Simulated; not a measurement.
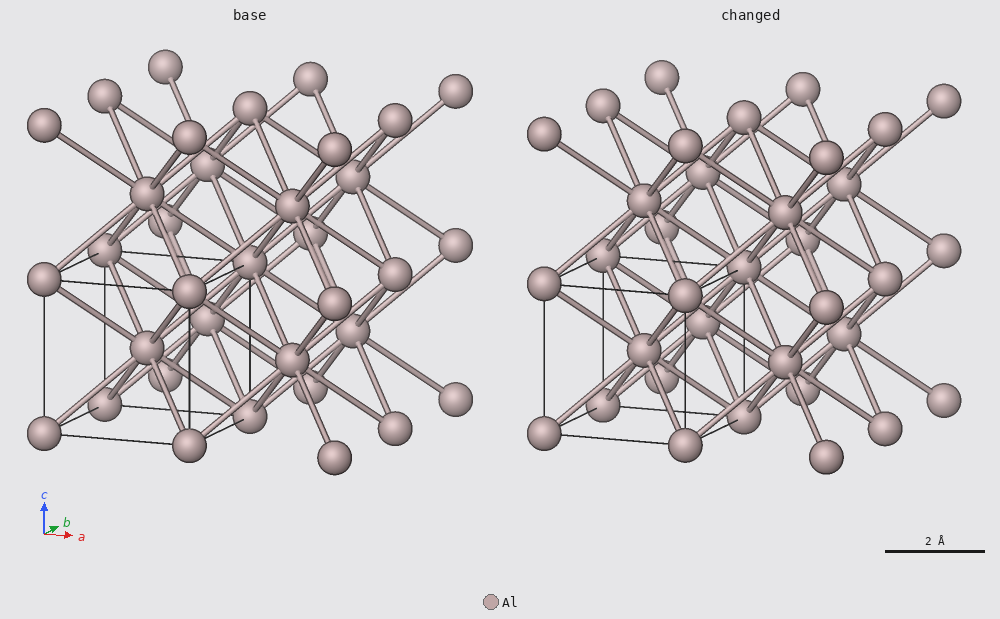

Left: a symmetric starting cell of Al. Right: the same structure after one change, at the same scale. A ball-and-stick model of the conventional cell (2 times the calculation's cell), repeated 2 × 2 × 2 with one cell outlined, seen slightly off an axis. Lengths and directions refer to the drawn axes.

Method: DFT PBEsol, scalar-relativistic, plane waves, PAW. (plane-wave cutoff 420 eV; k-point mesh 18 × 18 × 18; occupations gaussian; smearing width 0.1 eV; no spin polarisation)

**What distinguishes the right structure from the left one?**

All lengths are scaled by −2.9 % (volume −8.3 %), the atoms keeping their fractional coordinates. No relaxation follows. The starting cell wasn't computed here and needn't be at equilibrium, so the pressure needn't be due to the change alone.

**How do the computed properties respond?**

The pressure is 10.8 GPa (not all of it need come from the change, since the unchanged cell can be under pressure at this level too). All forces vanish by symmetry. Near-neighbour distances before and after: Al–Al 2.756 → 2.677 Å. The space group stays Im-3m (No. 229).

Cost: the PBEsol single point behind this needed 1.1 s (wall time) on one thread (processor not recorded). The command was `dft run input.yaml --threads 1 --pin off --max-ram 1331MiB --backend cpu --events-out ev --progress --plain --runs-dir out`. The program was a development build.
